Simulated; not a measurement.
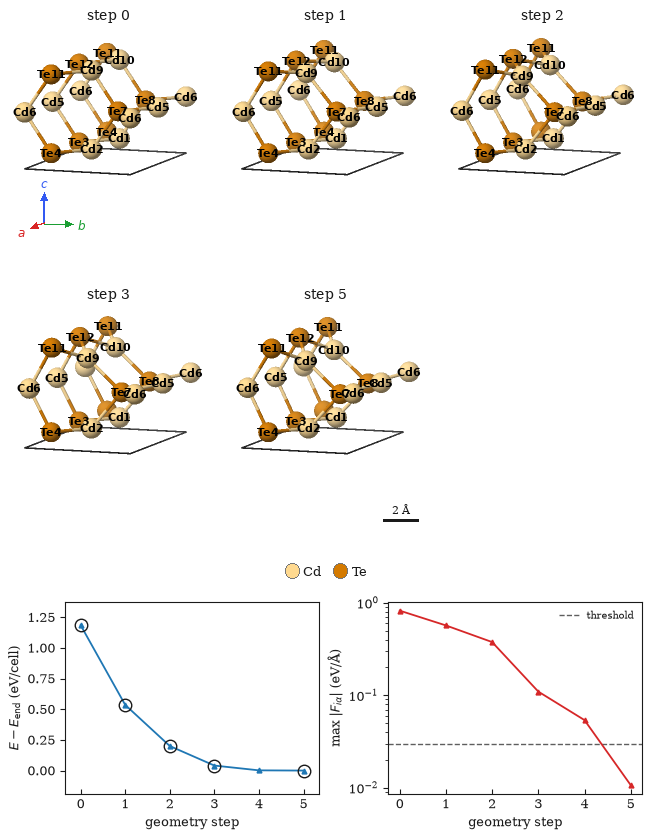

Frames of a constrained relaxation of a slab of composition CdTe (cut from the F-43m phase), marked on the history of the run. A ball-and-stick model of the cell of the calculation, outlined in the plane, without the vacuum, seen slightly off an axis.

Case: clean slab, lower planes held. The slab is the (1 1 0) face of CdTe. 4 atoms are held fixed.

The calculation used DFT PBE+D3(BJ), scalar-relativistic, plane waves, PAW.

Input
```yaml
crystal:
  lattice:
    - [9.2158675489, 0.0, 0.0]
    - [0.0, 6.5166024383, 0.0]
    - [0.0, 0.0, 20.6079337744]
  atoms:
    - { symbol: Cd, position: [0.25, 0.5, 0.3882000053] }
    - { symbol: Cd, position: [0.75, 0.5, 0.3882000053] }
    - { symbol: Te, position: [0.5, 0.25, 0.3882000053] }
    - { symbol: Te, position: [0.0, 0.25, 0.3882000053] }
    - { symbol: Cd, position: [0.5, 0.0, 0.5] }
    - { symbol: Cd, position: [0.0, 0.0, 0.5] }
    - { symbol: Te, position: [0.75, 0.75, 0.5] }
    - { symbol: Te, position: [0.25, 0.75, 0.5] }
    - { symbol: Cd, position: [0.75, 0.5, 0.6117999947] }
    - { symbol: Cd, position: [0.25, 0.5, 0.6117999947] }
    - { symbol: Te, position: [0.0, 0.25, 0.6117999947] }
    - { symbol: Te, position: [0.5, 0.25, 0.6117999947] }
basis:
  ecutwfc: 420
kpoints:
  mp_grid: { grid: [2, 3, 1] }
hamiltonian:
  xc: pbe
  dispersion: d3bj
scf:
  occupations: { method: gaussian, width: 0.05 }
output:
  forces: true
  eigenvalues: true
  write_density: true
  write_potential: true
  elf: true
  volumetric_format: npy
relax:
  adjacent_minimum: "off"
  f_tol: 0.03
  max_steps: 70
  constraints: [{ sites: [0, 1, 2, 3] }]
efield:
  axis: 3
  dipole_correction: true
  ramp_width: 0.04
```

Command:
```bash
dft run input.yaml --threads 4 --pin off --max-ram 10240MiB --backend cpu --events-out ev --progress --plain --runs-dir out
```

Q: What happens along the run?

A: The largest moves, 0.68 Å, are those of Cd9 and Cd10. Cd9 goes at 12° to the normal (−c side). By element the largest moves are Cd 0.68 Å, Te 0.39 Å. The lattice vectors keep their values. Among the contacts that change: Cd5–Te7 2.822 → 2.877 Å, Cd1–Te8 2.822 → 2.865 Å, Cd5–Te12 2.822 → 2.795 Å, Cd10–Te11 2.822 → 2.801 Å. Among the angles between lasting bonds that change: Cd5–Te12–Cd9 109.5° → 87.0°, Cd1–Te8–Cd10 109.5° → 88.2°, Te8–Cd10–Te11 109.5° → 124.6°. Over 5 geometry steps the energy falls by 1.185 eV per cell of the calculation. Largest force component left free by the constraints: 0.82 eV/Å at the start, 0.011 eV/Å at the end. From step 0 to 1: Cd atoms move most (0.19 Å), energy −0.649 eV per cell of the calculation. From step 1 to 2: Cd atoms move most (0.20 Å), energy −0.335 eV per cell of the calculation. From step 2 to 3: Cd atoms move most (0.20 Å), energy −0.159 eV per cell of the calculation. From step 3 to 5: Cd and Te atoms move most (0.18 Å), energy −40.8 meV per cell of the calculation.

Timing: a run of the PBE+D3(BJ) relaxation behind this (12 atoms in its input) took 3 min on 4 threads of Arm Neoverse V1, with a peak memory of 2.5 GiB. The host was shared with other jobs. The program was a development build.
